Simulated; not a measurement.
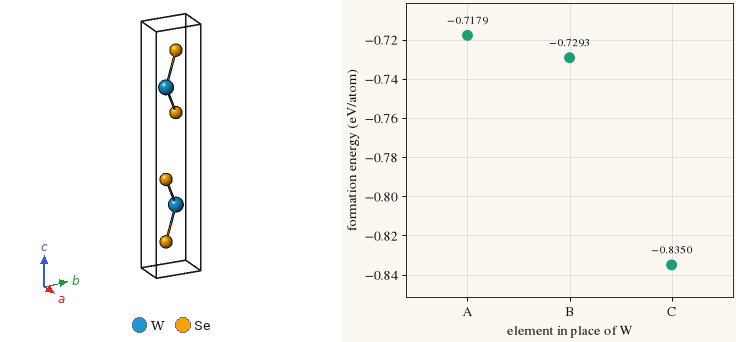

The picture above shows the formation energies of the crystals made by putting other elements on the sites of W for WSe₂, space group P6_3/mmc (No. 194). The labels are replaced by letters. In alphabetical order the cases are: Mo; Ta; V. The conventional cell is drawn beside the plot.

Starting cell:
```
W Se
1.0
     3.27110    0.00000    0.00000
    -1.63550    2.83290    0.00000
     0.00000    0.00000   13.22370
W Se
2 4
Cartesian
  1.6356 0.9443 9.9178
  0.0000 1.8886 3.3059
  0.0000 1.8886 11.5919
  1.6356 0.9443 4.9800
  0.0000 1.8886 8.2437
  1.6356 0.9443 1.6318
```

How it was computed, with an electronic-structure code: elements put in turn on all sites of one element of the given relaxed cell, each crystal relaxed again keeping its symmetry; energy over elements is per atom, over the elements' standard states; plane waves with PAW datasets, Γ-centred k mesh; energies extrapolated to zero smearing. Level: PBEsol.

| setting | value |
| --- | --- |
| wave cutoff | 420 eV |

Crystals with magnetic elements were run with spin.

### Which letter stands for which element in place of W?

A: Mo (−0.7179 eV/atom); B: V (−0.7293 eV/atom); C: Ta (−0.8350 eV/atom).

Note: another magnetic order may lie lower.

Run times: 4 timed runs behind this (PBEsol cell relaxation; inputs of 6 atoms) took 38 s to 2 min of wall time each, on one thread of Arm Neoverse V1 or Intel Xeon 6975P-C (Granite Rapids). Launch command: `dft run input.yaml --threads 1 --pin off --max-ram 2560MiB --backend cpu --events-out ev --progress --plain --runs-dir out`. The hosts were shared, and the program was a development build.
